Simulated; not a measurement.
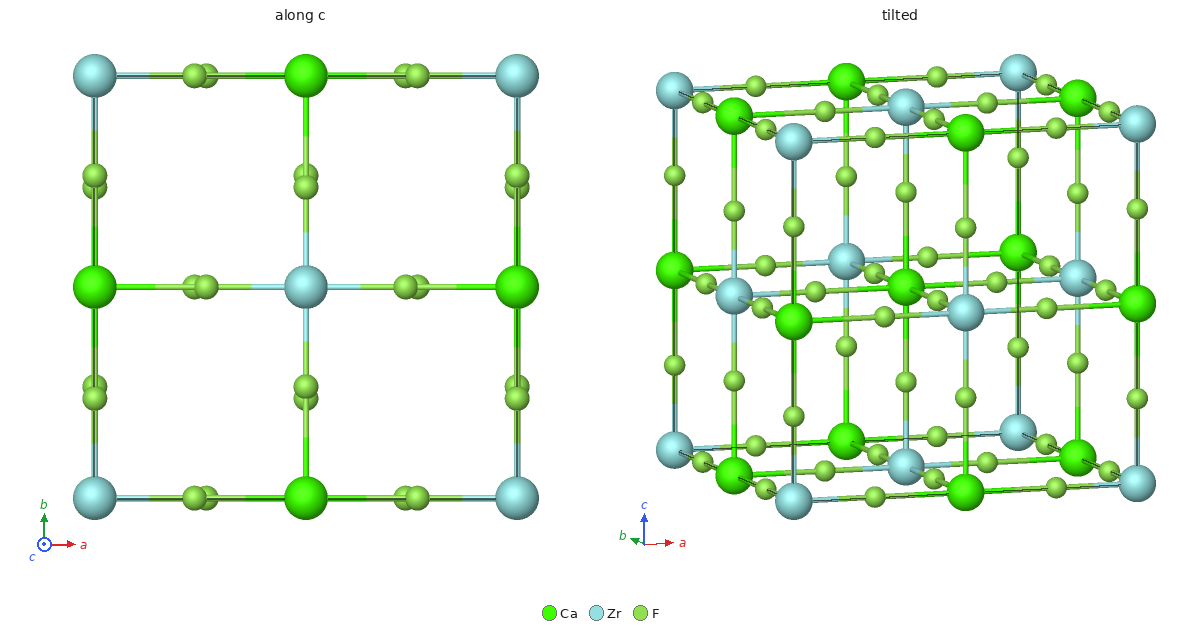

The figure gives a ball-and-stick picture of the atoms, viewed along the c axis and slightly off an axis. The box is the conventional unit cell; atoms on or close to its faces, edges and corners are drawn wherever they repeat.

CaZrF6, space group Fm-3m (No. 225), a = 8.53 Å, b = 8.53 Å, c = 8.53 Å, α = 90.00°, β = 90.00°, γ = 90.00°.

Setup: DFT, r2SCAN, plane waves, PAW; a kinetic-energy cutoff of 500 eV, k-points about 0.21 Å⁻¹ apart, Fermi-Dirac smearing of 0.02 eV, no spin polarisation.

Q: What is the band gap, if any?

A: An insulator at this level, with a gap of 7.70 eV, direct.

The structure comes from a structure listed in the Materials Project. The final geometry of a relaxation with DFT, r2SCAN, plane waves, PAW is shown.

Timing: the r2SCAN relaxation behind this (8 atoms in its input) needed 30 s (wall time) on 4 threads of Arm Neoverse N1, with a peak memory of 0.93 GiB. The host was shared, and the program was a development build.
